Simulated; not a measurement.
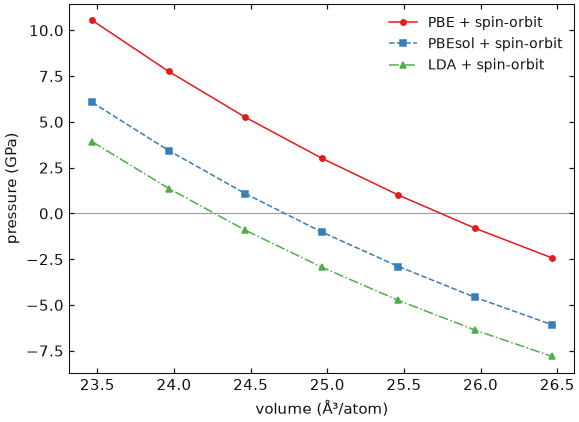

Plotted: pressure against volume, with one curve for each functional, for Te₂Mo (space group P6_3/mmc).

How it was computed, with an electronic-structure code: plane-wave DFT, spinors without magnetism; energies at scaled volumes of the given cell, shape and fractions fixed, counted from the fit's minimum, third-order Birch-Murnaghan fit. All runs: no spin polarisation.

k mesh 9×9×2; occupations Fermi–Dirac; smearing width 0.05 eV; potentials built-in PAW; wave cutoff 420 eV; density cutoff 1680 eV.

Order the curves by fitted equilibrium volume, smallest first.

Answer. LDA + spin-orbit 24.258, PBEsol + spin-orbit 24.714, PBE + spin-orbit 25.734 Å³/atom.

Order the curves by fitted bulk modulus, smallest first.

Answer. PBE + spin-orbit 92.6, PBEsol + spin-orbit 103.9, LDA + spin-orbit 109.4 GPa.

For PBE + spin-orbit: what does the pressure do across the range?

Answer. It falls from 10.54 GPa at volume 23.47 Å³/atom to −2.42 GPa at 26.46 Å³/atom, and changes sign near 25.74 Å³/atom.

For PBEsol + spin-orbit: what does the pressure do across the range?

Answer. It falls from 6.06 GPa at volume 23.47 Å³/atom to −6.07 GPa at 26.46 Å³/atom, and changes sign near 24.72 Å³/atom.

For LDA + spin-orbit: read off the course of the pressure.

Answer. It falls from 3.91 GPa at volume 23.47 Å³/atom to −7.80 GPa at 26.46 Å³/atom, and changes sign near 24.26 Å³/atom.

Caveats: the atomic fractions, and in a volume scan the shape, are frozen while scaling, which makes layered, chain and framework solids too stiff.

Timing: 24 timed runs behind this (inputs of 6 atoms) took 38 s to 5.5 min of wall time each (median 47 s), on 2 threads of Arm Neoverse V1. Of these: LDA single point with spin-orbit coupling (7 runs), 38 to 63 s each; PBE single point with spin-orbit coupling (7 runs), 44 to 49 s each; LDA equation of state with spin-orbit coupling, 5.5 min; PBE equation of state with spin-orbit coupling, 5.5 min. This isn't a like-for-like benchmark. The hosts were shared, so the times are rough. The program was a development build.
